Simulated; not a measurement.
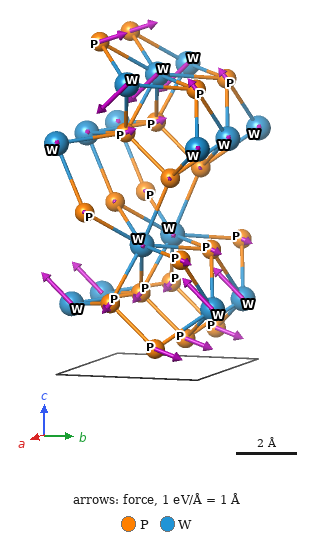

Starting geometry of a slab of composition P$_{2}$W (cut from the Cmc2_1 phase) with the computed forces as purple arrows. A ball-and-stick model of the 2 × 1 repeat of the cell, outlined in the plane, without the vacuum, seen slightly off an axis.

The slab is the (0 1 0) face of P2W.

Theory: DFT PBE, scalar-relativistic, plane waves, PAW. Set-up: plane-wave cutoff 420 eV; k-point mesh 11 × 7 × 1; occupations gaussian; smearing width 0.1 eV; no spin polarisation; dipole correction; atoms relaxed in a fixed cell; force threshold 0.02 eV/Å; at most 60 steps.

Q: What follows when this structure is relaxed?

A: It isn't relaxed: the largest force vector, on W atoms, is 1.50 eV/Å. The final displacements follow the starting forces only in part (cosine between the two patterns 0.84). Over 4 geometry steps the energy falls by 0.287 eV per cell of the calculation. The largest force component goes from 1.1 to 0.013 eV/Å. The largest moves relative to the layer's centre, 0.11 Å, are those of P and W atoms. By element the largest moves are P 0.11 Å, W 0.11 Å. The lattice vectors keep their values. Near-neighbour distances that change, for instance: W–W 3.262 → 3.156 Å, P–P 2.172 → 2.241 Å, W–W 3.262 → 3.209 Å, P–W 2.494 → 2.444 Å. Bond angles that change, for instance: P–W–P 156.1° → 147.7°, P–W–P 128.4° → 133.8°, W–P–P 119.1° → 124.3°.

Cost: the PBE relaxation behind this (12 atoms in its input) took 5.8 min (wall time) on 2 threads of Arm Neoverse N1, with a peak memory of 0.89 GiB. Launch command: `dft run input.yaml --threads 2 --pin off --max-ram 5632MiB --backend cpu --events-out ev --progress --plain --runs-dir out`. The host was shared, so the time is rough. The program was a development build.
